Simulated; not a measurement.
Read the following structure.

```xyz
2
Lattice="2.7428 0.0000 0.0000 0.0000 2.7428 0.0000 0.0000 0.0000 3.5951" Properties=species:S:1:pos:R:3 pbc="T T T"
Cu    1.3714    1.3714    1.7975
Au    0.0000    0.0000    0.0000
```

What does this file describe?

Answer. This is CuAu. Space group P4/mmm (No. 123), lattice primitive tetragonal. The structure is of the kind named CuAu (L1₀) type. With Z = 1, the cell contains 1 Cu, 1 Au. The neighbours of Cu are eight Au and four Cu in a cuboctahedral arrangement (2.64 Å to Au, 2.74 Å to Cu). About every Au there are eight Cu and four Au in a cuboctahedral arrangement (2.64 Å to Cu, 2.74 Å to Au). The bonds build a three-dimensional framework.

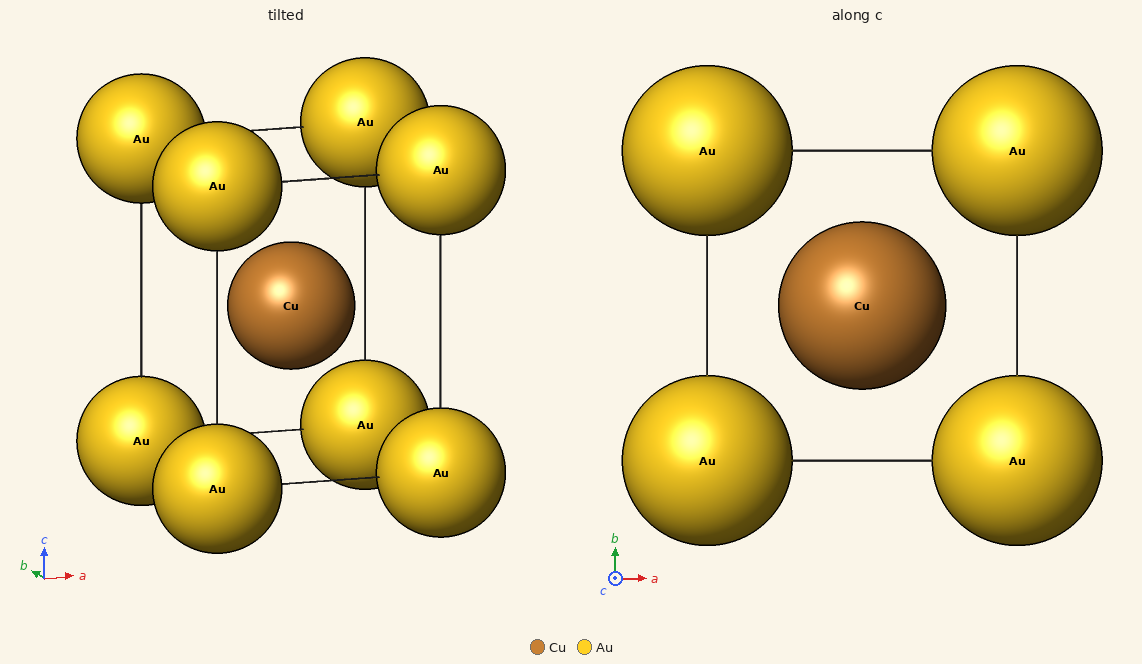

Drawn in the spheres-only manner and seen slightly off an axis and along the c axis. Thin lines show the conventional unit cell, with boundary atoms drawn in all their periodic places.

Origin of the cell: a structure as deposited in the Crystallography Open Database. The cell was then strained or its atoms displaced on purpose. It went into a calculation with the program.

At this level of theory the cell isn't at rest (compressed, at 10 GPa), so its distances can differ from those at equilibrium, the more so the softer the solid.

The run behind this (2 atoms in its input) took 7 s of wall time on one thread of Intel Xeon Platinum 8488C (Sapphire Rapids), with a peak memory of 0.49 GiB. The command was `dft run input.yaml --threads 1 --pin off --max-ram 3072MiB --backend cpu --events-out ev --progress --plain --runs-dir out`. The host was shared, and the program was a development build.
